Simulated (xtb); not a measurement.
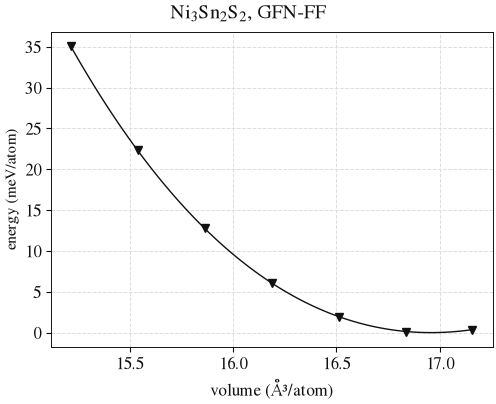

The picture above shows the energy against volume for Ni₃Sn₂S₂, space group R-3m (No. 166).

Cell as given: a = 5.404 Å, b = 5.404 Å, c = 5.404 Å, α = 60.68°, β = 60.68°, γ = 60.68°; 7 atoms.

Method: interatomic potential or force field; energies at scaled volumes of the given cell, shape and fractions fixed, counted from the fit's minimum, third-order Birch-Murnaghan fit (xtb 6.7.1).

- method: GFN-FF
- potentials: GFN FF

### How stiff is the solid, and where is its volume at rest?

A third-order Birch–Murnaghan fit gives V0 = 16.96 Å³/atom, B0 = 50.8 GPa and B′ = 4.8.

Note: periodic GFN-FF energy per atom depends on the supercell; shape and atomic fractions are frozen while scaling, which makes layered, chain and framework solids too stiff.

Timing: the xtb run behind this took 1 s (wall time) on one thread of Intel Xeon at 2.5 GHz (Skylake/Cascade Lake). Command: `xtb POSCAR --gfnff --grad`. The host was shared with other jobs.
